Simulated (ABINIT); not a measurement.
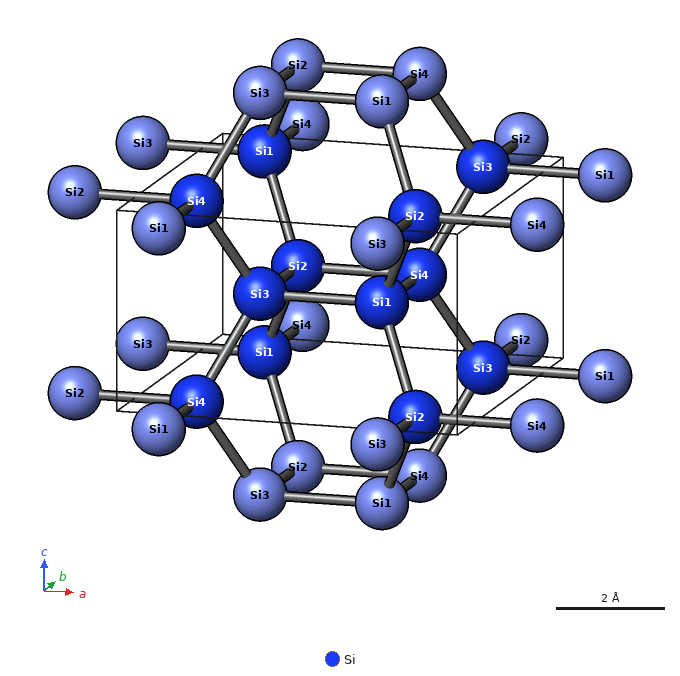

*The input geometry (ball-and-stick view of the cell 2 times as large as that of the calculation, set on its symmetry axes, seen slightly off an axis; neighbours outside the cell are drawn fainter; atoms are numbered from 1 in the order of the input). An atom can appear more than once, as a periodic image.*

# Single-point calculation, with input and output: Si

- system: Si (I4/mmm, 4 atoms in the cell)
- method: Kohn-Sham DFT of a periodic cell, HSE06, PseudoDojo NC SR PBE v0.4.1 standard, no spin polarisation (ABINIT 10.8.3)

The structure derives from a Materials Project entry.

## Log
```
.Version 10.8.3 of ABINIT
 Symmetries : space group I4/m m m (#139); Bravais tI (body-center tetrag.)
================================================================================
 Values of the parameters that define the memory need of the present run
     intxc =       0    ionmov =       0      iscf =       7    lmnmax =       6
     lnmax =       6     mgfft =      36  mpssoang =       3    mqgrid =    3001
     natom =       4  nloc_mem =       1    nspden =       1   nspinor =       1
    nsppol =       1      nsym =      16    n1xccc =    2501    ntypat =       1
    occopt =       1   xclevel =       2
       mpw =        1463          nfft =       46656          nkpt =          30
================================================================================
================================================================================

--------------------------------------------------------------------------------
------------- Echo of variables that govern the present computation ------------
--------------------------------------------------------------------------------
 -outvars: echo values of preprocessed input variables --------
            acell      1.0000000000E+00  1.0000000000E+00  1.0000000000E+00 Bohr
              amu      2.80855000E+01
           diemac      6.00000000E+00
             ecut      1.40000000E+01 Hartree
           enunit           2
              ixc        -428
                       outvar_i_n : Printing only first  50 k-points.
         kptrlatt        6    0    0      0    6    0      0    0    6
          kptrlen      4.35933888E+01
            natom           4
            nband          10
          nbandhf           8
            ngfft          36      36      36
             nkpt          30
           nkpthf         216
            nstep          60
             nsym          16
           ntypat           1
           prtden           0
        prtebands           0
           prteig           0
            prtwf           0
            rprim     -6.2841789508E+00  6.2841789508E+00  3.6327824033E+00
                       6.2841789508E+00 -6.2841789508E+00  3.6327824033E+00
                       6.2841789508E+00  6.2841789508E+00 -3.6327824033E+00
          spgroup         139
           toldfe      1.00000000E-07 Hartree
            typat      1  1  1  1
          usefock           1
           xangst     -2.1362583605E+00  2.1362583605E+00  1.9223856587E+00
                       2.1362583605E+00 -2.1362583605E+00  1.9223856587E+00
                       2.1362583605E+00  2.1362583605E+00  1.9223856587E+00
                       1.1891859272E+00  1.1891859272E+00 -7.2850434574E-18
            xcart     -4.0369432355E+00  4.0369432355E+00  3.6327824033E+00
                       4.0369432355E+00 -4.0369432355E+00  3.6327824033E+00
                       4.0369432355E+00  4.0369432355E+00  3.6327824033E+00
                       2.2472357153E+00  2.2472357153E+00 -1.3766736950E-17
             xred      8.2119894000E-01  1.7880106000E-01 -1.7952863911E-17
                       1.7880106000E-01  8.2119894000E-01 -1.0737042762E-17
                       8.2119894000E-01  8.2119894000E-01  6.4239788000E-01
                       1.7880106000E-01  1.7880106000E-01  3.5760212000E-01
            znucl       14.00000

================================================================================

 chkinp: Checking input parameters for consistency.

================================================================================
== DATASET  1 ==================================================================

--- !DatasetInfo
iteration_state: {dtset: 1, }
dimensions: {natom: 4, nkpt: 30, mband: 10, nsppol: 1, nspinor: 1, nspden: 1, mpw: 1463, }
cutoff_energies: {ecut:  14.0, pawecutdg:  -1.0, }
electrons: {nelect:   1.60000000E+01, charge:   0.00000000E+00, occopt:   1.00000000E+00, tsmear:   1.00000000E-02, }
meta: {optdriver: 0, ionmov: 0, optcell: 0, iscf: 7, paral_kgb: 0, }
...

 Real(R)+Recip(G) space primitive vectors, cartesian coordinates (Bohr,Bohr^-1):
 R(1)= -6.2841790  6.2841790  3.6327824  G(1)=  0.0000000  0.0795649  0.1376355
 R(2)=  6.2841790 -6.2841790  3.6327824  G(2)=  0.0795649  0.0000000  0.1376355
 R(3)=  6.2841790  6.2841790 -3.6327824  G(3)=  0.0795649  0.0795649  0.0000000
 Unit cell volume ucvol=  5.7384746E+02 bohr^3
 Angles (23,13,12)=  9.82312295E+01  9.82312295E+01  1.35533751E+02 degrees

 getcut: wavevector=  0.0000  0.0000  0.0000  ngfft=  36  36  36
         ecut(hartree)=     14.000   => boxcut(ratio)=   2.22733

 getcut : COMMENT -
  Note that boxcut > 2.2 ; recall that boxcut=Gcut(box)/Gcut(sphere) = 2
  is sufficient for exact treatment of convolution.
  Such a large boxcut is a waste : you could raise ecut
  e.g. ecut=   17.363563 Hartrees makes boxcut=2

--- Pseudopotential description ------------------------------------------------
- pspini: atom type   1  psp file is ./Si.upf
12 -101130 2 -1 1510                          pspcod,pspxc,lmax,lloc,mmax
     nproj     2     2     2

   5.97965799E+02                                ecore*ucvol(ha*bohr**3)
--------------------------------------------------------------------------------

================================================================================

--- !BeginCycle
iteration_state: {dtset: 1, }
solver: {iscf: 7, nstep: 60, nline: 4, wfoptalg: 0, }
tolerances: {toldfe: 1.00E-07, }
...

     iter   Etot(hartree)      deltaE(h)  residm     vres2
 ETOT  1  -16.074498692744    -1.607E+01 1.079E-02 3.821E+01
 ETOT  2  -16.903384774212    -8.289E-01 1.962E-04 1.050E+01
 ETOT  3  -16.910136984314    -6.752E-03 3.507E-04 2.497E+00
 ETOT  4  -16.910694086118    -5.571E-04 1.580E-04 4.313E-01
 ETOT  5  -16.910839852779    -1.458E-04 5.133E-05 1.083E-01
 ETOT  6  -16.910857614883    -1.776E-05 1.928E-05 3.426E-02
 ETOT  7  -16.910867642642    -1.003E-05 1.290E-05 1.123E-03
 ETOT  8  -16.910868198446    -5.558E-07 1.334E-05 3.933E-04
 ETOT  9  -16.910868275637    -7.719E-08 1.294E-05 2.379E-04
 ETOT 10  -16.910868320347    -4.471E-08 1.124E-05 5.428E-06

 At SCF step   10, etot is converged :
  for the second time, diff in etot=  4.471E-08 < toldfe=  1.000E-07

 Cartesian components of stress tensor (hartree/bohr^3)
  sigma(1 1)= -3.29830094E-06  sigma(3 2)=  0.00000000E+00
  sigma(2 2)= -3.29830094E-06  sigma(3 1)=  0.00000000E+00
  sigma(3 3)= -9.88284138E-06  sigma(2 1)=  0.00000000E+00

--- !ResultsGS
iteration_state: {dtset: 1, }
comment   : Summary of ground state results
lattice_vectors:
- [ -6.2841790,   6.2841790,   3.6327824, ]
- [  6.2841790,  -6.2841790,   3.6327824, ]
- [  6.2841790,   6.2841790,  -3.6327824, ]
lattice_lengths: [   9.60099,    9.60099,    9.60099, ]
lattice_angles: [ 98.231,  98.231, 135.534, ] # degrees, (23, 13, 12)
lattice_volume:   5.7384746E+02
convergence: {deltae: -4.471E-08, res2:  5.428E-06, residm:  1.124E-05, diffor: null, }
etotal    :  -1.69108683E+01
entropy   :   0.00000000E+00
fermie    :   1.37852907E-01
cartesian_stress_tensor: # hartree/bohr^3
- [ -3.29830094E-06,   0.00000000E+00,   0.00000000E+00, ]
- [  0.00000000E+00,  -3.29830094E-06,   0.00000000E+00, ]
- [  0.00000000E+00,   0.00000000E+00,  -9.88284138E-06, ]
pressure_GPa:   1.6161E-01
xred      :
- [  8.2120E-01,   1.7880E-01,  -1.7953E-17, Si]
- [  1.7880E-01,   8.2120E-01,  -1.0737E-17, Si]
- [  8.2120E-01,   8.2120E-01,   6.4240E-01, Si]
- [  1.7880E-01,   1.7880E-01,   3.5760E-01, Si]
cartesian_forces: # hartree/bohr
- [ -2.69025936E-04,   2.69025936E-04,  -6.51028874E-21, ]
- [  2.69025936E-04,  -2.69025936E-04,   7.44442777E-21, ]
- [  2.69025936E-04,   2.69025936E-04,  -1.16797434E-20, ]
- [ -2.69025936E-04,  -2.69025936E-04,   1.07456043E-20, ]
force_length_stats: {min:   3.80460128E-04, max:   3.80460128E-04, mean:   3.80460128E-04, }
...

 Integrated electronic density in atomic spheres:
 ------------------------------------------------
 Atom  Sphere_radius  Integrated_density
    1        2.00000          1.76038290
    2        2.00000          1.76038290
    3        2.00000          1.76038290
    4        2.00000          1.76038290
================================================================================

 ----iterations are completed or convergence reached----

 Mean square residual over all n,k,spin=   11.948E-08; max=  11.236E-06
 reduced coordinates (array xred) for    4 atoms
       0.821198940000      0.178801060000     -0.000000000000
       0.178801060000      0.821198940000     -0.000000000000
       0.821198940000      0.821198940000      0.642397880000
       0.178801060000      0.178801060000      0.357602120000
 rms dE/dt=  2.3909E-03; max dE/dt=  3.3812E-03; dE/dt below (all hartree)
    1      -0.003381214254      0.003381214254     -0.000000000000
    2       0.003381214254     -0.003381214254      0.000000000000
    3      -0.000000000000     -0.000000000000     -0.003381214254
    4       0.000000000000      0.000000000000      0.003381214254

 cartesian coordinates (angstrom) at end:
    1     -2.13625836050464     2.13625836050464     1.92238565869162
    2      2.13625836050464    -2.13625836050464     1.92238565869162
    3      2.13625836050464     2.13625836050464     1.92238565869162
    4      1.18918592723902     1.18918592723902    -0.00000000000000

 cartesian forces (hartree/bohr) at end:
    1     -0.00026902593644     0.00026902593644    -0.00000000000000
    2      0.00026902593644    -0.00026902593644     0.00000000000000
    3      0.00026902593644     0.00026902593644    -0.00000000000000
    4     -0.00026902593644    -0.00026902593644     0.00000000000000
 frms,max,avg= 2.1965876E-04 2.6902594E-04   0.000E+00  0.000E+00  0.000E+00 h/b

 cartesian forces (eV/Angstrom) at end:
    1     -0.01383386986577     0.01383386986577    -0.00000000000000
    2      0.01383386986577    -0.01383386986577     0.00000000000000
    3      0.01383386986577     0.01383386986577    -0.00000000000000
    4     -0.01383386986577    -0.01383386986577     0.00000000000000
 frms,max,avg= 1.1295307E-02 1.3833870E-02   0.000E+00  0.000E+00  0.000E+00 e/A
 length scales=  1.000000000000  1.000000000000  1.000000000000 bohr
              =  0.529177210544  0.529177210544  0.529177210544 angstroms
 Fermi (or HOMO) energy (hartree) =   0.13785   Average Vxc (hartree)=  -0.27711
 Eigenvalues (hartree) for nkpt=  30  k points:
 kpt#   1, nband= 10, wtk=  0.00463, kpt=  0.0000  0.0000  0.0000 (reduced coord)
  -0.35333   -0.18064   -0.08859   -0.08859   -0.01152    0.07701    0.07701    0.11577
   0.21480    0.22204
 prteigrs : prtvol=0 or 1, do not print more k-points.

 Fermi (or HOMO) energy (eV) =   3.75117   Average Vxc (eV)=  -7.54046
 Eigenvalues (   eV  ) for nkpt=  30  k points:
 kpt#   1, nband= 10, wtk=  0.00463, kpt=  0.0000  0.0000  0.0000 (reduced coord)
  -9.61459   -4.91535   -2.41075   -2.41075   -0.31355    2.09568    2.09568    3.15034
   5.84501    6.04210
 prteigrs : prtvol=0 or 1, do not print more k-points.

--- !EnergyTerms
iteration_state     : {dtset: 1, }
comment             : Components of total free energy in Hartree
kinetic             :  6.11469745246347E+00
hartree             :  1.48054292033956E+00
xc                  : -5.34826145512613E+00
Ewald energy        : -1.60789801945894E+01
psp_core            :  1.04202918090877E+00
local_psp           : -5.59189778952131E+00
non_local_psp+x     :  1.47100156517790E+00
total_energy        : -1.69108683203472E+01
...

--- !EnergyTermsDC
iteration_state     : {dtset: 1, }
comment             : '"Double-counting" decomposition of free energy'
band_energy         : -1.17016771990665E+00
Ewald energy        : -1.60789801945894E+01
psp_core            :  1.04202918090877E+00
xc_dc               : -7.03749670440766E-01
total_energy_dc     : -1.69108684040281E+01
...

 Cartesian components of stress tensor (hartree/bohr^3)
  sigma(1 1)= -3.29830094E-06  sigma(3 2)=  0.00000000E+00
  sigma(2 2)= -3.29830094E-06  sigma(3 1)=  0.00000000E+00
  sigma(3 3)= -9.88284138E-06  sigma(2 1)=  0.00000000E+00

-Cartesian components of stress tensor (GPa)         [Pressure=  1.6161E-01 GPa]
- sigma(1 1)= -9.70393639E-02  sigma(3 2)=  0.00000000E+00
- sigma(2 2)= -9.70393639E-02  sigma(3 1)=  0.00000000E+00
- sigma(3 3)= -2.90763232E-01  sigma(2 1)=  0.00000000E+00

== END DATASET(S) ==============================================================
================================================================================

 -outvars: echo values of variables after computation  --------
            acell      1.0000000000E+00  1.0000000000E+00  1.0000000000E+00 Bohr
           etotal     -1.6910868320E+01
            fcart     -2.6902593644E-04  2.6902593644E-04 -6.5102887446E-21
                       2.6902593644E-04 -2.6902593644E-04  7.4444277719E-21
                       2.6902593644E-04  2.6902593644E-04 -1.1679743366E-20
                      -2.6902593644E-04 -2.6902593644E-04  1.0745604339E-20
            rprim     -6.2841789508E+00  6.2841789508E+00  3.6327824033E+00
                       6.2841789508E+00 -6.2841789508E+00  3.6327824033E+00
                       6.2841789508E+00  6.2841789508E+00 -3.6327824033E+00
           strten     -3.2983009401E-06 -3.2983009401E-06 -9.8828413770E-06
                       0.0000000000E+00  0.0000000000E+00  0.0000000000E+00
           xangst     -2.1362583605E+00  2.1362583605E+00  1.9223856587E+00
                       2.1362583605E+00 -2.1362583605E+00  1.9223856587E+00
                       2.1362583605E+00  2.1362583605E+00  1.9223856587E+00
                       1.1891859272E+00  1.1891859272E+00 -7.2850434574E-18
             xred      8.2119894000E-01  1.7880106000E-01 -1.7952863911E-17
                       1.7880106000E-01  8.2119894000E-01 -1.0737042762E-17
                       8.2119894000E-01  8.2119894000E-01  6.4239788000E-01
                       1.7880106000E-01  1.7880106000E-01  3.5760212000E-01
 Calculation completed.
```

This output came from the following input.

## Input file
```
pp_dirpath "./"
pseudos "Si.upf"

acell 3*1.0
rprim
    -6.2841789508     6.2841789508     3.6327824033
     6.2841789508    -6.2841789508     3.6327824033
     6.2841789508     6.2841789508    -3.6327824033
ntypat 1
znucl 14
natom 4
typat 1 1 1 1
xred
     0.8211989400     0.1788010600     0.0000000000
     0.1788010600     0.8211989400     0.0000000000
     0.8211989400     0.8211989400     0.6423978800
     0.1788010600     0.1788010600     0.3576021200

ecut 14.0

kptopt 1
ngkpt 6 6 6
nshiftk 1
shiftk 0.0 0.0 0.0

ixc -428

nband 10
occopt 1

nstep 60
diemac 6.0
toldfe 1.0e-7

iomode 3
prtwf 0
prtden 0
prteig 0
prtebands 0
enunit 2
```

Run as:
```bash
mpirun --bind-to none -np 8 abinit run.abi > log 2>&1
```

## Key numbers

- outcome: converged
- space group (tolerance 0.01 Å): I4/mmm (139)
- electrons treated: 16
- free energy: −460.1682 eV
- Fermi energy: 3.751 eV
- gap on the k-point mesh: 0.80 eV
- pressure: 0.16 GPa
- largest force (length of the vector): 0.020 eV/Å
- hardware: 8 threads of Arm Neoverse V2, 24 GiB of memory available, shared host
- wall time: 35 min (CPU time 4.6 h)
- peak memory: 0.96 GiB

## Notes

Points of doubt noted for this run: libxc hse convention.
